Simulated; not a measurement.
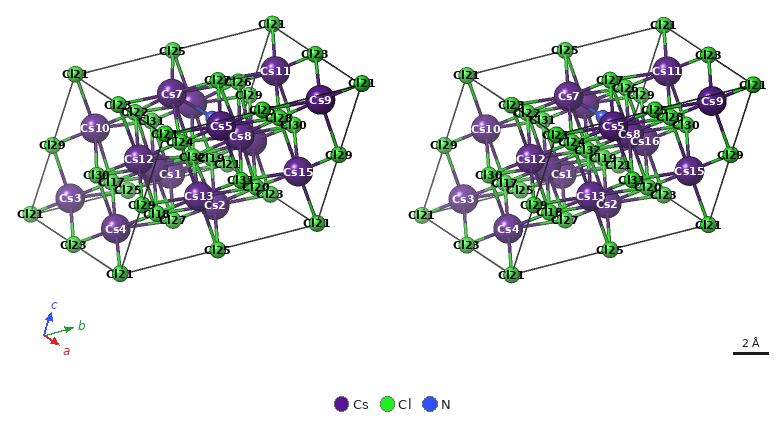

Two geometries of a defect cell of composition Cs₁₆NCl₁₆, drawn at one scale. One is the start of a relaxation, the other its converged end. Style: ball-and-stick. Shown: the cell of the calculation (origin shifted), slightly off an axis.

These are results of DFT PBE, scalar-relativistic, plane waves, PAW, not measurements. (plane-wave cutoff 420 eV; k-point mesh 2 × 2 × 2; occupations gaussian; smearing width 0.01 eV; collinear spin; atoms relaxed in a fixed cell; force threshold 0.025 eV/Å; at most 45 steps)

Which one is relaxed?

The left one is the relaxed one. Case: N interstitial, charge +0, atoms relaxed at the host's cell. The energy falls by 1.376 eV per cell of the calculation in 5 geometry steps. Largest force component: 2.3 eV/Å at the start, 0.0068 eV/Å at the end. The largest moves, 0.48 Å, are those of Cl atoms. By element the largest moves are Cl 0.48 Å, N 0.41 Å, Cs 0.38 Å. The lattice vectors keep their values. Near-neighbour distances that change, for instance: Cl–Cs 3.640 → 4.324 Å, Cs–N 2.350 → 2.935 Å, Cs–N 3.788 → 3.392 Å, Cl–N 2.350 → 2.663 Å. Bond angles that change, for instance: Cs–N–Cs 126.9° → 107.5°, Cs–Cl–Cs 180.0° → 165.4°, Cs–N–Cs 150.3° → 164.2°. Cost: 3.8 min on 4 threads of Intel(R) Xeon(R) CPU @ 2.80GHz (Skylake/Cascade Lake), on a shared host, peak memory 4.8 GiB.
